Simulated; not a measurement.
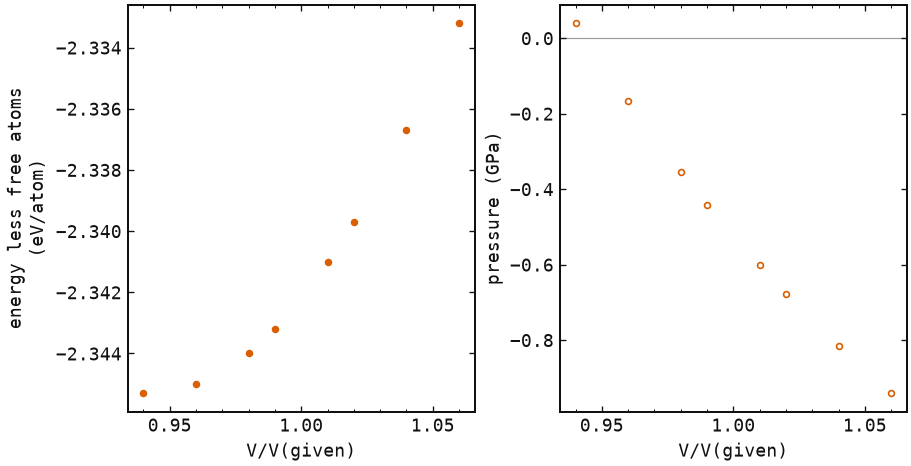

The picture above shows the energy less free atoms and pressure against V/V(given) for CsH, space group Fm-3m (No. 225).

Cell as given: a = 4.509 Å, b = 4.509 Å, c = 4.509 Å, α = 60.00°, β = 60.00°, γ = 60.00°; 2 atoms.

Method: periodic Kohn-Sham DFT of a crystal at fixed atoms, scaled to the stated factor times the given cell; pressure positive in compression, energy less spherical unpolarised free atoms. Level: PBEsol.

- method: all-electron LAPW
- relativity: scalar
- k mesh: 8×8×8
- occupations: Fermi–Dirac
- smearing width: 0.03 eV
- basis error target: 0.5 (meV/atom)
- nucleus: Gaussian

V(given) is 32.40 Å³/atom.

Q: What does the energy less free atoms do across the range?

A: It rises from −2.3453 eV/atom at V/V(given) 0.94 to −2.3332 eV/atom at 1.06.

Q: Read off the course of the pressure.

A: It falls from 0.040 GPa at V/V(given) 0.94 to −0.941 GPa at 1.06.

Q: What does the calculation give for the volume at zero pressure from a fit of the pressures?

A: 30.6 Å³/atom.

Limits of the calculation: no spin-orbit coupling on heavy atoms.

Time and hardware: 8 timed runs behind this (inputs of 2 atoms) needed 2.4 to 2.5 s of wall time each (median 2.5 s), on one thread of Intel Xeon 6975P-C (Granite Rapids). The hosts were shared with other jobs. The program was a development build.
